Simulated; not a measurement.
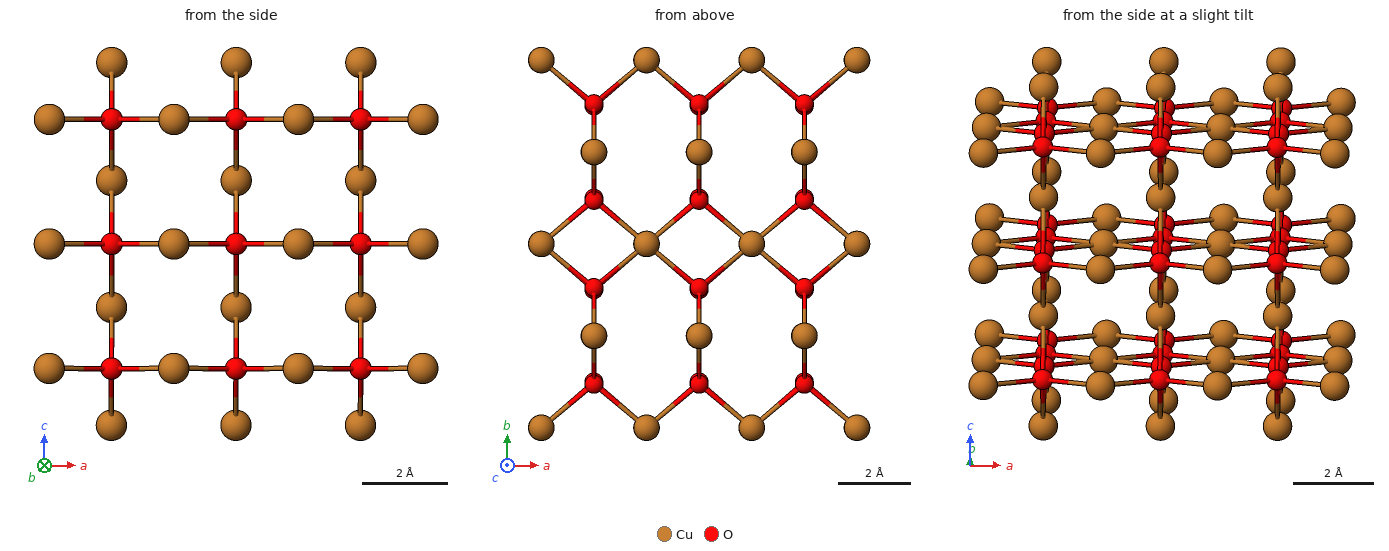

A ball-and-stick picture of a periodic slab, seen from the side, from above and from the side at a slight tilt. The surface normal points up in side views; the vacuum is left out. 3×2 cells are drawn in the plane, with atoms at the edges repeated.

The cell holds 7 Cu, 6 O. The slab was cut from bulk CuO (Cccm).

Name the terminations.

The top face ends in Cu, the bottom face in Cu. The two faces are alike.

What is its extent along the surface normal?

About 9 Å from the lowest to the highest atom.

Give the sequence of planes from the top.

Seven planes: Cu / CuO2 / Cu / CuO2 / Cu / CuO2 / Cu.

Which crystal face is exposed?

(1 1 0).

The structure was taken from a structure based on an entry of the Materials Project, from which, or from its relaxed cell, a slab was cut. The atoms were relaxed in a fixed cell with the program, DFT PBE, scalar-relativistic, plane waves, PAW.

The PBE relaxation behind this (13 atoms in its input) took 8 min (wall time) on 2 threads of Arm Neoverse V2, with a peak memory of 1.1 GiB. The host was shared with other jobs. The program was a development build.
